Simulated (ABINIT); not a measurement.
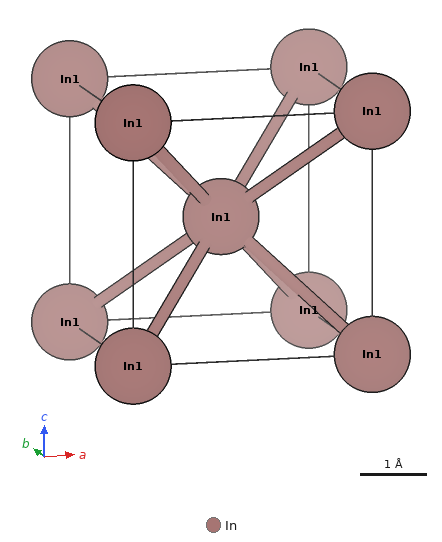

Figure 1. The starting structure (ball-and-stick view of the cell 2 times as large as that of the calculation, set on its symmetry axes, seen slightly off an axis; atoms are numbered from 1 in the order of the input). An atom can appear more than once, as a periodic image. Near neighbours in the periodic cell (some may lie outside the picture): In has 8 In at 3.26 Å.

## Run report: In, geometry relaxation (part 1 of 2)

- system: In (1 atom in the cell)
- method: Kohn-Sham DFT of a periodic cell, LDA, JTH PAW LDA v2.0 sp, no spin polarisation (ABINIT 10.8.3)

The structure derives from a Materials Project entry.

### Output
```
.Version 10.8.3 of ABINIT
 Symmetries : space group Im -3 m (#229); Bravais cI (body-center cubic)
================================================================================
 Values of the parameters that define the memory need of the present run
     intxc =       0    ionmov =       2      iscf =      17    lmnmax =      13
     lnmax =       5     mgfft =      24  mpssoang =       3    mqgrid =    3001
     natom =       1  nloc_mem =       2    nspden =       1   nspinor =       1
    nsppol =       1      nsym =      48    n1xccc =       1    ntypat =       1
    occopt =       3   xclevel =       1
       mpw =         664          nfft =       13824          nkpt =          29
 PAW method is used; the additional fine FFT grid is defined by:
   mgfftf=        36    nfftf =     46656
================================================================================
================================================================================

--------------------------------------------------------------------------------
------------- Echo of variables that govern the present computation ------------
--------------------------------------------------------------------------------
 -outvars: echo values of preprocessed input variables --------
            acell      6.1616964885E+00  6.1616964885E+00  6.1616964885E+00 Bohr
              amu      1.14820000E+02
          chkprim           0
      chksymtnons           0
          dilatmx      1.08000000E+00
             ecut      1.50000000E+01 Hartree
           ecutsm      5.00000000E-01 Hartree
           ionmov           2
              ixc           7
         kptrlatt        8    0    0      0    8    0      0    0    8
          kptrlen      4.92935719E+01
            natom           1
            nband           6
            ngfft          24      24      24
          ngfftdg          36      36      36
             nkpt          29
            nstep          80
             nsym          48
            ntime          50
           ntypat           1
           occopt           3
          optcell           2
        pawecutdg      3.00000000E+01 Hartree
          pawovlp     -1.0000000000E+00
           prtden           0
        prtebands           0
           prteig           0
            prtwf           0
            rprim     -5.7735026920E-01  5.7735026920E-01  5.7735026920E-01
                       5.7735026920E-01 -5.7735026920E-01  5.7735026920E-01
                       5.7735026920E-01  5.7735026920E-01 -5.7735026920E-01
          spgroup         229
           tolmxf      2.00000000E-05
           tolsym      1.00000000E-06
           tolvrs      1.00000000E-10
           tsmear      1.83746611E-03 Hartree
            typat      1
           useylm           1
            znucl       49.00000

================================================================================

 chkinp: Checking input parameters for consistency.

================================================================================
== DATASET  1 ==================================================================

--- !DatasetInfo
iteration_state: {dtset: 1, }
dimensions: {natom: 1, nkpt: 29, mband: 6, nsppol: 1, nspinor: 1, nspden: 1, mpw: 664, }
cutoff_energies: {ecut:  15.0, pawecutdg:  30.0, }
electrons: {nelect:   3.00000000E+00, charge:   0.00000000E+00, occopt:   3.00000000E+00, tsmear:   1.83746611E-03, }
meta: {optdriver: 0, ionmov: 2, optcell: 2, iscf: 17, paral_kgb: 0, }
...

 Exchange-correlation functional for the present dataset will be:
  LDA: Perdew-Wang 92 LSD fit to Ceperley-Alder data - ixc=7
  J.P.Perdew and Y.Wang, PRB 45, 13244 (1992)

 Real(R)+Recip(G) space primitive vectors, cartesian coordinates (Bohr,Bohr^-1):
 R(1)= -3.5574571  3.5574571  3.5574571  G(1)=  0.0000000  0.1405498  0.1405498
 R(2)=  3.5574571 -3.5574571  3.5574571  G(2)=  0.1405498  0.0000000  0.1405498
 R(3)=  3.5574571  3.5574571 -3.5574571  G(3)=  0.1405498  0.1405498  0.0000000
 Unit cell volume ucvol=  1.8008561E+02 bohr^3
 Angles (23,13,12)=  1.09471221E+02  1.09471221E+02  1.09471221E+02 degrees

 Coarse grid specifications (used for wave-functions):

 getcut: wavevector=  0.0000  0.0000  0.0000  ngfft=  24  24  24
         ecut(hartree)=     17.496   => boxcut(ratio)=   2.06860

 Fine grid specifications (used for densities):

 getcut: wavevector=  0.0000  0.0000  0.0000  ngfft=  36  36  36
         ecut(hartree)=     34.992   => boxcut(ratio)=   2.19408

--- Pseudopotential description ------------------------------------------------
- pspini: atom type   1  psp file is ./In.LDA_PW-JTH_sp.xml
 Pseudopotential format is: paw10
 basis_size (lnmax)=  5 (lmn_size= 13), orbitals=   0   0   1   1   2
 Spheres core radius: rc_sph= 2.90115454
 Shapefunction is SIN type: shapef(r)=[sin(pi*r/rshp)/(pi*r/rshp)]**2
 Radius for shape functions =  2.20905649
 Compensation charge density is not taken into account in XC energy/potential

   8.11108074E+01                                ecore*ucvol(ha*bohr**3)
--------------------------------------------------------------------------------

================================================================================

=== [ionmov= 2] Broyden-Fletcher-Goldfarb-Shanno method (forces)
================================================================================

--- Iteration: ( 1/50) Internal Cycle: (1/1)
--------------------------------------------------------------------------------

---SELF-CONSISTENT-FIELD CONVERGENCE--------------------------------------------

--- !BeginCycle
iteration_state: {dtset: 1, itime: 1, icycle: 1, }
solver: {iscf: 17, nstep: 80, nline: 4, wfoptalg: 10, }
tolerances: {tolvrs: 1.00E-10, }
...

     iter   Etot(hartree)      deltaE(h)  residm     nres2
 ETOT  1  -2.1157709322372    -2.116E+00 1.797E-01 1.282E-01
 ETOT  2  -2.1340925555432    -1.832E-02 1.392E-03 7.172E-03
 ETOT  3  -2.1339793499460     1.132E-04 7.771E-05 1.047E-03
 ETOT  4  -2.1339703163937     9.034E-06 1.388E-05 5.752E-05
 ETOT  5  -2.1339698007238     5.157E-07 1.079E-04 9.133E-08
 ETOT  6  -2.1339697359308     6.479E-08 3.272E-06 3.739E-08
 ETOT  7  -2.1339697294490     6.482E-09 2.379E-05 2.943E-09
 ETOT  8  -2.1339697272641     2.185E-09 5.250E-07 6.362E-10
 ETOT  9  -2.1339697272611     3.016E-12 3.194E-06 1.610E-10
 ETOT 10  -2.1339697272579     3.252E-12 6.080E-08 6.169E-12

 At SCF step   10       nres2   =  6.17E-12 < tolvrs=  1.00E-10 =>converged.

 Cartesian components of stress tensor (hartree/bohr^3)
  sigma(1 1)=  8.58930238E-05  sigma(3 2)=  0.00000000E+00
  sigma(2 2)=  8.58930238E-05  sigma(3 1)=  0.00000000E+00
  sigma(3 3)=  8.58930238E-05  sigma(2 1)=  0.00000000E+00

--- !ResultsGS
iteration_state: {dtset: 1, itime: 1, icycle: 1, }
comment   : Summary of ground state results
lattice_vectors:
- [ -3.5574571,   3.5574571,   3.5574571, ]
- [  3.5574571,  -3.5574571,   3.5574571, ]
- [  3.5574571,   3.5574571,  -3.5574571, ]
lattice_lengths: [   6.16170,    6.16170,    6.16170, ]
lattice_angles: [109.471, 109.471, 109.471, ] # degrees, (23, 13, 12)
lattice_volume:   1.8008561E+02
convergence: {deltae:  3.252E-12, res2:  6.169E-12, residm:  6.080E-08, diffor: null, }
etotal    :  -2.13396973E+00
entropy   :   0.00000000E+00
fermie    :   1.61789401E-02
cartesian_stress_tensor: # hartree/bohr^3
- [  8.58930238E-05,   0.00000000E+00,   0.00000000E+00, ]
- [  0.00000000E+00,   8.58930238E-05,   0.00000000E+00, ]
- [  0.00000000E+00,   0.00000000E+00,   8.58930238E-05, ]
pressure_GPa:  -2.5271E+00
xred      :
- [  0.0000E+00,   0.0000E+00,   0.0000E+00, In]
cartesian_forces: # hartree/bohr
- [ -0.00000000E+00,  -0.00000000E+00,  -0.00000000E+00, ]
force_length_stats: {min:   0.00000000E+00, max:   0.00000000E+00, mean:   0.00000000E+00, }
...

 Integrated electronic density in atomic spheres:
 ------------------------------------------------
 Atom  Sphere_radius  Integrated_density
    1        2.90115          1.98787633

---OUTPUT-----------------------------------------------------------------------

 Cartesian coordinates (xcart) [bohr]
  0.00000000000000E+00  0.00000000000000E+00  0.00000000000000E+00
 Reduced coordinates (xred)
  0.00000000000000E+00  0.00000000000000E+00  0.00000000000000E+00
 Cartesian forces (fcart) [Ha/bohr]; max,rms= 0.00000E+00 0.00000E+00 (free atoms)
 -0.00000000000000E+00 -0.00000000000000E+00 -0.00000000000000E+00
 Gradient of E wrt nuclear positions in reduced coordinates (gred)
  0.00000000000000E+00  0.00000000000000E+00 -0.00000000000000E+00
 Scale of Primitive Cell (acell) [bohr]
  6.16169648850000E+00  6.16169648850000E+00  6.16169648850000E+00
 Real space primitive translations (rprimd) [bohr]
 -3.55745712636417E+00  3.55745712636417E+00  3.55745712636417E+00
  3.55745712636417E+00 -3.55745712636417E+00  3.55745712636417E+00
  3.55745712636417E+00  3.55745712636417E+00 -3.55745712636417E+00
 Unitary Cell Volume (ucvol) [Bohr^3]=  1.80085611810831E+02
 Angles (23,13,12)= [degrees]
  1.09471220634491E+02  1.09471220634491E+02  1.09471220634491E+02
 Lengths [Bohr]
  6.16169648861072E+00  6.16169648861072E+00  6.16169648861072E+00
 Stress tensor in cartesian coordinates (strten) [Ha/bohr^3]
  8.58930238129070E-05  0.00000000000000E+00  0.00000000000000E+00
  0.00000000000000E+00  8.58930238129075E-05  0.00000000000000E+00
  0.00000000000000E+00  0.00000000000000E+00  8.58930238129079E-05
 Total energy (etotal) [Ha]= -2.13396972725788E+00

--- Iteration: ( 2/50) Internal Cycle: (1/1)
--------------------------------------------------------------------------------

---SELF-CONSISTENT-FIELD CONVERGENCE--------------------------------------------

--- !BeginCycle
iteration_state: {dtset: 1, itime: 2, icycle: 1, }
solver: {iscf: 17, nstep: 80, nline: 4, wfoptalg: 10, }
tolerances: {tolvrs: 1.00E-10, }
...

     iter   Etot(hartree)      deltaE(h)  residm     nres2
 ETOT  1  -2.1340760786574    -2.134E+00 5.602E-07 1.030E-03
 ETOT  2  -2.1340835201606    -7.442E-06 7.319E-10 7.372E-05
 ETOT  3  -2.1340830137064     5.065E-07 6.242E-09 1.694E-05
 ETOT  4  -2.1340828465067     1.672E-07 7.471E-10 1.038E-07
 ETOT  5  -2.1340828461228     3.839E-10 1.171E-10 2.202E-09
 ETOT  6  -2.1340828461088     1.409E-11 9.191E-12 1.179E-10
 ETOT  7  -2.1340828461086     1.514E-13 7.521E-12 1.091E-12

 At SCF step    7       nres2   =  1.09E-12 < tolvrs=  1.00E-10 =>converged.

 Cartesian components of stress tensor (hartree/bohr^3)
  sigma(1 1)=  7.69558227E-05  sigma(3 2)=  0.00000000E+00
  sigma(2 2)=  7.69558227E-05  sigma(3 1)=  0.00000000E+00
  sigma(3 3)=  7.69558227E-05  sigma(2 1)=  0.00000000E+00

--- !ResultsGS
iteration_state: {dtset: 1, itime: 2, icycle: 1, }
comment   : Summary of ground state results
lattice_vectors:
- [ -3.5482903,   3.5482903,   3.5482903, ]
- [  3.5482903,  -3.5482903,   3.5482903, ]
- [  3.5482903,   3.5482903,  -3.5482903, ]
lattice_lengths: [   6.14582,    6.14582,    6.14582, ]
lattice_angles: [109.471, 109.471, 109.471, ] # degrees, (23, 13, 12)
lattice_volume:   1.7869707E+02
convergence: {deltae:  1.514E-13, res2:  1.091E-12, residm:  7.521E-12, diffor: null, }
etotal    :  -2.13408285E+00
entropy   :   0.00000000E+00
fermie    :   1.75126577E-02
cartesian_stress_tensor: # hartree/bohr^3
- [  7.69558227E-05,   0.00000000E+00,   0.00000000E+00, ]
- [  0.00000000E+00,   7.69558227E-05,   0.00000000E+00, ]
- [  0.00000000E+00,   0.00000000E+00,   7.69558227E-05, ]
pressure_GPa:  -2.2641E+00
xred      :
- [  0.0000E+00,   0.0000E+00,   0.0000E+00, In]
cartesian_forces: # hartree/bohr
- [ -0.00000000E+00,  -0.00000000E+00,  -0.00000000E+00, ]
force_length_stats: {min:   0.00000000E+00, max:   0.00000000E+00, mean:   0.00000000E+00, }
...

 Integrated electronic density in atomic spheres:
 ------------------------------------------------
 Atom  Sphere_radius  Integrated_density
    1        2.90115          1.98884887

---OUTPUT-----------------------------------------------------------------------

 Cartesian coordinates (xcart) [bohr]
  0.00000000000000E+00  0.00000000000000E+00  0.00000000000000E+00
 Reduced coordinates (xred)
  0.00000000000000E+00  0.00000000000000E+00  0.00000000000000E+00
 Cartesian forces (fcart) [Ha/bohr]; max,rms= 0.00000E+00 0.00000E+00 (free atoms)
 -0.00000000000000E+00 -0.00000000000000E+00 -0.00000000000000E+00
 Gradient of E wrt nuclear positions in reduced coordinates (gred)
  0.00000000000000E+00  0.00000000000000E+00 -0.00000000000000E+00
 Scale of Primitive Cell (acell) [bohr]
  6.14581908631400E+00  6.14581908631400E+00  6.14581908631400E+00
 Real space primitive translations (rprimd) [bohr]
 -3.54829030387413E+00  3.54829030387413E+00  3.54829030387413E+00
  3.54829030387413E+00 -3.54829030387413E+00  3.54829030387413E+00
  3.54829030387413E+00  3.54829030387413E+00 -3.54829030387413E+00
 Unitary Cell Volume (ucvol) [Bohr^3]=  1.78697067157286E+02
 Angles (23,13,12)= [degrees]
  1.09471220634491E+02  1.09471220634491E+02  1.09471220634491E+02
 Lengths [Bohr]
  6.14581908631400E+00  6.14581908631400E+00  6.14581908631400E+00
 Stress tensor in cartesian coordinates (strten) [Ha/bohr^3]
  7.69558226743332E-05  0.00000000000000E+00  0.00000000000000E+00
  0.00000000000000E+00  7.69558226743332E-05  0.00000000000000E+00
  0.00000000000000E+00  0.00000000000000E+00  7.69558226743328E-05
 Total energy (etotal) [Ha]= -2.13408284610860E+00

 Difference of energy with previous step (new-old):
           Absolute (Ha)=-1.13119E-04
           Relative     =-5.30072E-05

--- Iteration: ( 3/50) Internal Cycle: (1/1)
--------------------------------------------------------------------------------

---SELF-CONSISTENT-FIELD CONVERGENCE--------------------------------------------

--- !BeginCycle
iteration_state: {dtset: 1, itime: 3, icycle: 1, }
solver: {iscf: 17, nstep: 80, nline: 4, wfoptalg: 10, }
tolerances: {tolvrs: 1.00E-10, }
...

     iter   Etot(hartree)      deltaE(h)  residm     nres2
 ETOT  1  -2.1340317405962    -2.134E+00 3.734E-04 7.196E-02
 ETOT  2  -2.1345056509332    -4.739E-04 9.978E-09 4.948E-03
 ETOT  3  -2.1344743204667     3.133E-05 6.350E-08 1.135E-03
 ETOT  4  -2.1344640911699     1.023E-05 5.724E-08 5.831E-06
 ETOT  5  -2.1344640744750     1.669E-08 7.886E-10 1.079E-07
 ETOT  6  -2.1344640737990     6.760E-10 1.254E-11 5.457E-09
 ETOT  7  -2.1344640737900     9.045E-12 3.709E-13 5.687E-11

 At SCF step    7       nres2   =  5.69E-11 < tolvrs=  1.00E-10 =>converged.

 Cartesian components of stress tensor (hartree/bohr^3)
  sigma(1 1)= -1.35506836E-05  sigma(3 2)=  0.00000000E+00
  sigma(2 2)= -1.35506836E-05  sigma(3 1)=  0.00000000E+00
  sigma(3 3)= -1.35506836E-05  sigma(2 1)=  0.00000000E+00
```

The LDA cell relaxation behind this took 3.1 s on 4 MPI ranks of Intel Xeon 6975P-C (Granite Rapids). Command: `mpirun --bind-to none -np 4 abinit run.abi > log 2>&1`. The host was shared, so the time is rough.
